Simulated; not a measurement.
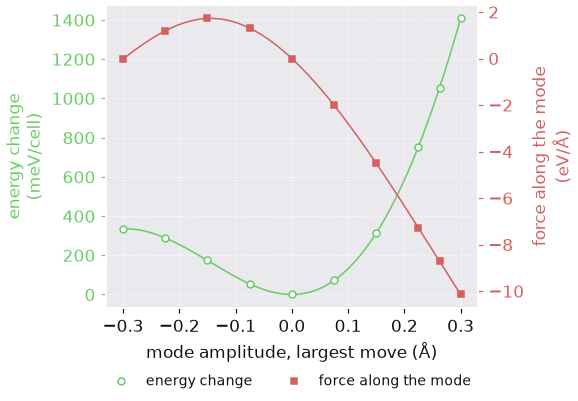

Plotted: energy change and force along the mode against mode amplitude for HfO₂, space group P4_2/nmc (No. 137).

The given structure:
```
CELL_PARAMETERS angstrom
3.60430 0.00000 0.00000
0.00000 3.60430 0.00000
0.00000 0.00000 5.26397
ATOMIC_POSITIONS crystal
Hf 0.50000 0.50000 0.50000
Hf 0.00000 0.00000 0.00000
O 0.00000 0.50000 0.69325
O 0.50000 0.00000 0.80675
O 0.50000 0.00000 0.30675
O 0.00000 0.50000 0.19325
```

Displacement pattern for amplitude 1 (x, y, z for each atom, in the order of the cell):
```csv
atom,x,y,z
Hf1,0.00,0.00,0.00
Hf2,0.00,0.00,0.00
O3,0.00,0.00,-1.00
O4,0.00,0.00,1.00
O5,0.00,0.00,1.00
O6,0.00,0.00,-1.00
```

How it was computed, with an electronic-structure code: a normal mode of the cell frozen into a crystal at growing amplitude, by plane-wave density functional theory with PAW datasets, free energies less that of the undisturbed cell; scalar-relativistic. Level: PBE, no spin polarisation.

wave cutoff 420 eV; k mesh 6×6×4; occupations Gaussian; smearing width 0.05 eV; k shift (0, 0, 0) (mesh steps); start relaxed.

### Does the undistorted structure sit at the bottom of the curve?

Yes: the energy rises on both sides of the starting structure, which is therefore a minimum along this path.

### How does the force along the mode vary with mode amplitude?

It goes from 0.0 eV/Å at mode amplitude −0.3000 Å to −10.1 eV/Å at 0.3000 Å, not monotonically, with a high of 1.7 eV/Å at −0.1500 Å, and changes sign near −0.299 Å and 0.000 Å.

### What does the calculation give for the harmonic force constant k (E = k x²/2 near the start)?

22.6 eV/Å².

### What does the calculation give for the phonon wavenumber?

310 cm⁻¹.

Run times: 10 of the runs behind this (PBE single point; inputs of 6 atoms) needed 2.5 to 4.3 s of wall time each (median 2.5 s), on 1 to 2 threads of Arm Neoverse V2. Launch command of the longest: `dft run input.yaml --threads 1 --pin off --max-ram 2560MiB --backend cpu --events-out ev --progress --plain --runs-dir out`. The hosts were shared with other jobs. The program was a development build.
